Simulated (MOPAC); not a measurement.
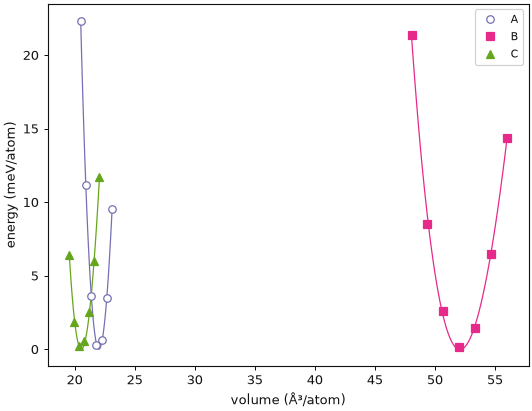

The plot gives the computed energy against volume, with one curve for each compound, for KI, LiBr and NaCl (all in space group Fm-3m (No. 225)). The labels are replaced by letters.

Method: tight-binding or semiempirical theory, no spin polarisation; energies at scaled volumes of the given cell, shape and fractions fixed, counted from the fit's minimum, third-order Birch-Murnaghan fit (MOPAC 23.2.5). Level: PM7.

k mesh 1×1×1; occupations none; potentials the method's own minimal valence basis.

> Which letter stands for which compound?

A: NaCl; B: KI; C: LiBr.

Note: gamma point supercell.

Time and hardware: 24 timed runs behind this took 3 to 50 s of wall time each (median 6 s), on one thread of Arm Neoverse N1 or Arm Neoverse V2. Launch command of the longest: `mopac LiBr.mop`. The hosts were shared, so the times are rough.
